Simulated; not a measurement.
## Electronic structure of FeCo₃ in real space

```
Fe Co
1.0
     2.46601    0.00000    0.00000
     0.00000    2.46601    0.00000
     0.00000    0.00000    7.06346
Fe Co
1 3
Cartesian
  0.0000 0.0000 0.0000
  1.2330 1.2330 5.2651
  0.0000 0.0000 3.5317
  1.2330 1.2330 1.7984
```

Space group P4/mmm; a cell that goes back to a database of computed crystals (as listed there, or changed since), not necessarily the ambient phase; not relaxed (largest force 0.4 eV/Å); computed pressure about 7 GPa in this cell; spin-polarised.

Method: DFT r2SCAN, scalar-relativistic, plane waves, PAW.

The density is the valence pseudo-density of a PAW calculation; it isn't the true density close to the nuclei.

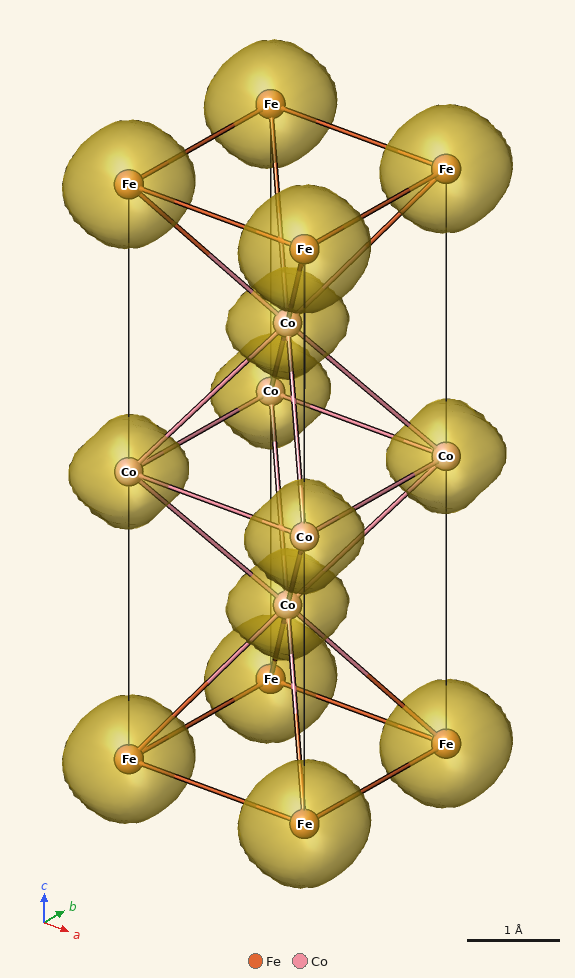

Figure 1. Isosurfaces of the spin density (up minus down) at +0.5 (yellow) and −0.5 e/Å³ (cyan), seen at an oblique angle. Sticks mark near contacts.

Which atoms carry the moments, and with what signs?

The largest spin moments sit on Fe: +2.8 μB; Co: +1.9 μB (×3) in one cell of 4 atoms: parallel moments (a ferromagnetic arrangement) in this solution. The cell of the calculation (4 atoms) carries 8.1 μB of net spin moment. Only one sign reaches the isovalue.

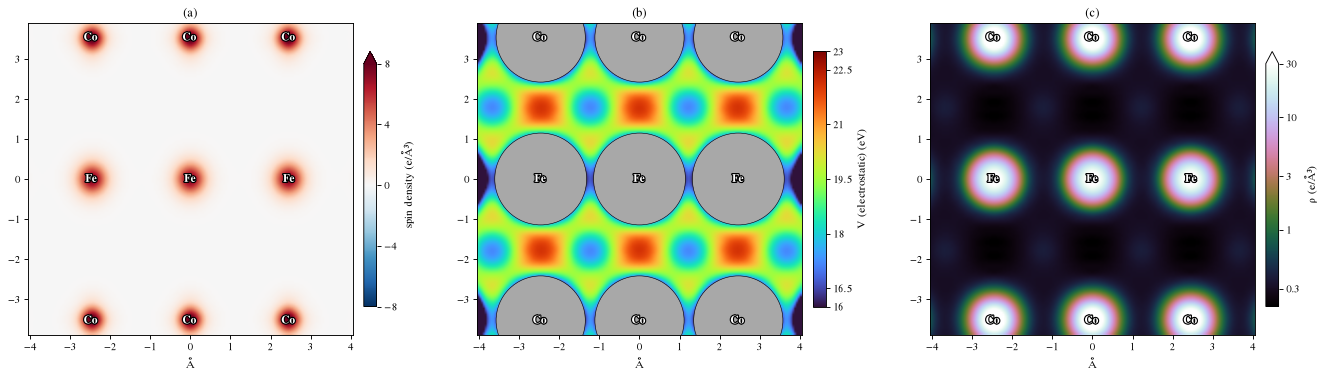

Figure 2. (a) magnetisation density (up minus down); (b) electrostatic potential energy of an electron; (c) valence pseudo-density on the (010) plane of the conventional cell. Grey discs cover the atomic cores in the potential map.

What does the map show?

- Atoms in the plane: Fe and Co.
- Co–Co (2.47 Å): ρ at the midpoint is about 0.35 e/Å³.
- Fe–Fe (2.47 Å): ρ is about 0.36 e/Å³ halfway.
- Between the atoms the lowest density in this plane is 0.21 e/Å³.
- Outside the cores the potential energy rises away from the atoms and is highest about 1.7 Å from the nearest atoms; its zero is arbitrary.

Does the calculation give a band gap?

It is gapless in this calculation (a metal or semimetal).

The r2SCAN single point behind this (4 atoms in its input) took 2.6 min (wall time) on one thread of Intel Xeon 6975P-C (Granite Rapids), with a peak memory of 1.2 GiB. Command: `dft run input.yaml --threads 1 --pin off --max-ram 2560MiB --backend cpu --events-out ev --progress --plain --runs-dir out`. The host was shared with other jobs. The program was a development build.
